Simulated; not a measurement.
What is the Fermi surface of LuSe (space group Fm-3m, No. 225)?

Input

```yaml
crystal:
  lattice:
    - [0.0, 2.788, 2.788]
    - [2.788, 0.0, 2.788]
    - [2.788, 2.788, 0.0]
  atoms:
    - { symbol: Lu, position: [0.0, 0.0, 0.0] }
    - { symbol: Se, position: [0.5, 0.5, 0.5] }
basis:
  ecutwfc: 420
kpoints:
  mp_grid: { grid: [12, 12, 12] }
hamiltonian:
  xc: pbe
scf:
  occupations: { method: gaussian, width: 0.05 }
output:
  forces: true
  eigenvalues: true
  eigenstates:
    nscf_kmesh: { grid: [34, 34, 34] }
    top_band: c6
    de_dk: true
    localisation: true
  stress: true
checkpoint:
  write: ck
  compress: false
  write_wavefunctions: false
  write_every: 100000
```

Run with:

```sh
dft run input.yaml --threads 1 --pin off --max-ram 3072MiB --backend cpu --events-out ev --progress --plain --runs-dir out
```

The program printed:

```
Warning: RAYON_NUM_THREADS=1 ignored (pool sized by the plan → 1); use --threads N
Engine: dft, aarch64-unknown-linux-gnu
Pseudopotentials: kind: paw
Pseudopotential: Lu, paw, valence charge 25, recommended cutoff 420 eV (normal), Lu.paw
Pseudopotential: Se, paw, valence charge 16, recommended cutoff 420 eV (normal), Se.paw
Functional definition: PBE
  parameter kappa = 0.804
  parameter beta = 0.06672455060314922
  exchange = pbe_x(kappa = kappa, mu = beta*pi^2/3)
  correlation = pbe_c(beta = beta)
Crystal: 2 atoms, lattice volume = 43.342 Å³
Basis set: ecut = 420 eV, 869 PW (Γ), exchange–correlation on 54×54×54 points (8 copies of the dense FFT grid, shifted against one another)
Bands: 25, of which v1, the nominal top of the filled ones, is band 21 counted from 1 (20 counted from 0)
Symmetry: 48 space group operations
Space group: Fm-3m (ITA 225), of the structure as read, at distance tolerance 3.5e-5 Å
k-points: 72 of 1728
Non-local potential: Lu, projectors of the file, l = 0: 3, l = 1: 2, l = 2: 2, l = 3: 3
Non-local potential: Se, projectors of the file, l = 0: 2, l = 1: 2, l = 2: 3, l = 3: 1
PAW form: soft (Blöchl's): semilocal exchange-correlation on the pseudo side does not see the compensation charge
PAW one-centre angular grid: Lu, 590 points (default); XC on 64 Gauss nodes
PAW one-centre angular grid: Se, 590 points (default); XC on 64 Gauss nodes
Initial density: superposition of atomic densities (neutral atoms: chi_scale 0, normalization atom), corrected by the library's trained network
Initial wavefunctions: pseudopotential atomic-orbital guess
Functional: x = pbe(κ = 0.804, μ = 0.2195149727645171), c = pbe(β = 0.06672455060314922)
SCF iter   1: F=—  HF=-20204.545275 eV  |F-HF|=—  |Δ(HF+E_count)|=         —  Δρ=9.92e-4  dr2=2.32e-4  ethr=1.77e-3  ⟨swp⟩=5.2  Hψ=8620  notcnv=0
SCF iter   2: F=—  HF=-20204.542888 eV  |F-HF|=—  |Δ(HF+E_count)|=   2.39e-3  Δρ=4.97e-4  dr2=7.37e-5  ethr=5.65e-7  ⟨swp⟩=4.0  Hψ=6062  notcnv=0  defer=7
SCF iter   3: F=—  HF=-20204.542890 eV  |F-HF|=—  |Δ(HF+E_count)|=   2.65e-6  Δρ=3.27e-4  dr2=4.95e-5  ethr=1.80e-7  ⟨swp⟩=3.2  Hψ=4029  notcnv=0  defer=7
SCF iter   4: F=—  HF=-20204.542890 eV  |F-HF|=—  |Δ(HF+E_count)|=   7.13e-9  Δρ=1.18e-4  dr2=7.14e-6  ethr=1.21e-7  ⟨swp⟩=2.5  Hψ=3266  notcnv=0  defer=7
SCF iter   5: F=—  HF=-20204.542893 eV  |F-HF|=—  |Δ(HF+E_count)|=   2.48e-6  Δρ=5.68e-5  dr2=1.36e-6  ethr=1.74e-8  ⟨swp⟩=2.0  Hψ=3219  notcnv=0  defer=7
SCF iter   6: F=—  HF=-20204.542893 eV  |F-HF|=—  |Δ(HF+E_count)|=   1.41e-7  Δρ=3.16e-5  dr2=2.97e-7  ethr=3.32e-9  ⟨swp⟩=2.3  Hψ=3280  notcnv=0  defer=7
SCF iter   7: F=—  HF=-20204.542893 eV  |F-HF|=—  |Δ(HF+E_count)|=   1.15e-7  Δρ=5.41e-6  dr2=1.04e-8  ethr=7.24e-10  ⟨swp⟩=2.6  Hψ=3362  notcnv=0  defer=7
SCF iter   8: F=—  HF=-20204.542893 eV  |F-HF|=—  |Δ(HF+E_count)|=   2.86e-8  Δρ=2.79e-6  dr2=3.28e-9  ethr=2.53e-11  ⟨swp⟩=3.3  Hψ=4427  notcnv=0  defer=7
SCF iter   9: F=—  HF=-20204.542893 eV  |F-HF|=—  |Δ(HF+E_count)|=   1.44e-9  Δρ=1.13e-6  dr2=4.11e-10  ethr=7.99e-12  ⟨swp⟩=2.2  Hψ=3294  notcnv=0  defer=7
SCF iter  10: F=—  HF=-20204.542893 eV  |F-HF|=—  |Δ(HF+E_count)|=  8.00e-11  Δρ=2.39e-7  dr2=2.21e-11  ethr=1.00e-12  ⟨swp⟩=2.6  Hψ=3391  notcnv=0  defer=7
SCF iter  11: F=-20204.542893 eV  HF=-20204.542893 eV  |F-HF|=7.28e-12  |Δ(HF+E_count)|=  3.64e-12  Δρ=3.68e-8  dr2=5.87e-13  ethr=1.00e-12  ⟨swp⟩=9.4  Hψ=11657  notcnv=0
SCF 1 converged in 11 iterations: F = -20204.542893 eV  dr2 = 5.87e-13
  greatest PAW one-centre occupation: 1.000 electrons in one spin orbital (limit 2), on the Se atom at site 1 (counted from 0), in its partial waves of l = 2
NSCF: frozen V_eff on 1059 k-points
SCF converged after 11 iterations
Free energy (F): -20204.542893 eV
Harris-Foulkes:  -20204.542893 eV  (|F-HF|=7.28e-12)
Internal energy: -20204.542488 eV  (E = F + TS)
E sigma→0 (E₀):  -20204.542691 eV
Entropy (-TS):   -0.000405 eV (-0.203 meV/atom)
Fermi energy:    16.284190 eV
--- Per-component energies (eV) ---
  E_band       = -259.472541
  E_kinetic    = 542.819877
  E_local      = -8556.722951  (includes V_loc(G=0)·N_el)
  E_nonlocal   = -20.487737
  E_hartree    = 3781.461013
  E_xc         = -325.417905
  E_vxc        = -360.659046  (∫ρ·V_xc dr)
  E_paw        = -9284.966117  (= ΣΔE_a)
  E_vpaw       = 572.655884  (= ΣTr[D̂ρ^β])
  E_aug_tail   = -0.000550  (compensation charges beyond the density's cutoff)
  E_ewald      = -6341.228119
  E_smearing   = -0.000405  (= −TS)
  E_closure    = -0.000000  (closes the sum)
  Σ components = -20204.542893   (vs F -20204.542893, Δ=0.00e0)
--- Forces (eV/Å), atoms counted from 1 ---
  atom   1  Lu    -0.00000000     0.00000000     0.00000000
  atom   2  Se    -0.00000000     0.00000000    -0.00000000
  max |Σ_I F_I| component: 3.55e-30 eV/Å
--- Stress (GPa, compression-positive) ---
        2.926224      -0.000000      -0.000000
        0.000000       2.926224      -0.000000
        0.000000       0.000000       2.926224
  P = ⅓ Tr σ = 2.9262 GPa (29.262 kbar)
--- Band table (eV; the first three rows and the last of 72) ---
  k-point 0: bands = ["-41.0953", "-33.1135", "-33.1135", "-33.1003", "-33.1003", "-33.1003", "-11.7817", "-11.7817", "-11.7817", "0.3492", "9.9839", "9.9839", "9.9839", "10.1192", "10.1603", "10.1603", "10.1603", "13.2722", "13.2722", "13.2722", "16.0373", "16.0373", "16.0373", "16.5478", "16.9496"]
  k-point 1: bands = ["-41.0950", "-33.1135", "-33.1135", "-33.1003", "-33.1003", "-33.1003", "-11.7950", "-11.7826", "-11.7826", "0.4225", "9.9702", "9.9887", "9.9887", "10.1207", "10.1575", "10.1575", "10.1604", "12.6808", "13.0152", "13.0152", "16.1150", "16.1924", "16.1924", "17.1423", "17.3103"]
  k-point 2: bands = ["-41.0941", "-33.1136", "-33.1136", "-33.1002", "-33.1002", "-33.1002", "-11.8311", "-11.7850", "-11.7850", "0.6297", "9.9159", "10.0038", "10.0038", "10.1250", "10.1500", "10.1500", "10.1608", "11.6058", "12.4751", "12.4751", "16.1952", "16.5749", "16.5749", "18.2288", "18.2288"]
  k-point 71: bands = ["-41.0889", "-33.1135", "-33.1130", "-33.1001", "-33.1001", "-33.0997", "-11.8862", "-11.8862", "-11.8486", "1.4582", "9.9315", "10.0498", "10.0498", "10.1299", "10.1299", "10.1433", "10.1589", "10.6822", "10.6822", "10.7254", "17.2524", "17.2524", "17.9691", "19.7930", "20.0538"]
--- Fermi surface from the table of eigenstates, both spin states counted (twice the sheets' area in a run without spin) ---
  How far the three rows differ hints at the mesh's error and does not bound it.
  reading                E - E_F (eV)   area (Å⁻²)  resistivity times mean free path along x, y, z (Ω·m²), under one mean free path over the surface
  by tetrahedra               -0.0079       30.306  1.0088e-15  1.0088e-15  1.0088e-15
  by the states' slopes       -0.0124       29.814  1.0254e-15  1.0254e-15  1.0254e-15
  on every second point       -0.0008       29.569  1.0339e-15  1.0339e-15  1.0339e-15
```

All numbers here come from DFT PBE, scalar-relativistic, plane waves, PAW; levels and slopes on a dense k mesh at the converged density. No spin polarisation. k mesh for the levels: 34×34×34. The geometry was not relaxed.

Three bands cross the Fermi level; this is a three-dimensional metal. The density of states at the Fermi level is 0.95 states/eV per primitive cell. The intraband plasma frequency is 6.7 eV in all directions.

Band 21: an open network that joins neighbouring zones in all directions (the band is filled at Γ and X and empty at L); mean Fermi speed 8.9 × 10⁵ m/s; weight Lu (63 %) and Se (37 %).
Band 22: one electron pocket centred at Γ (0.56 % of the zone).
Band 23: one electron pocket centred at Γ (0.30 % of the zone); weight Lu (69 %) and Se (31 %).
Weights are shares of the states' density in the atoms' Voronoi cells.

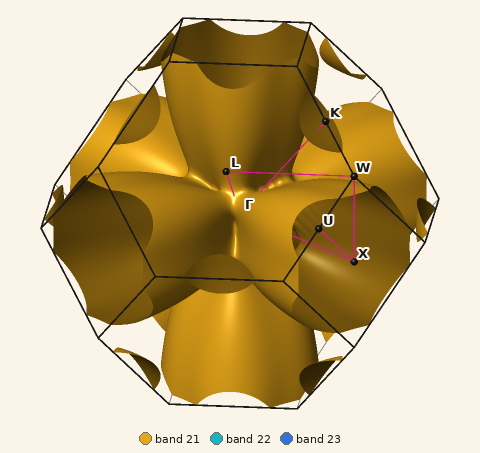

Each colour is one band. The brighter face of a sheet looks towards empty states.

Spin-orbit coupling is left out; with Lu and Se it can split, shift or remove sheets. Necks and pockets thinner than about two mesh steps aren't resolved, so separate pockets may in truth be joined.

The run (self-consistency and the dense mesh) took 47 s on 1 thread of Arm Neoverse V2, with other jobs on the host, peak memory 0.77 GiB.
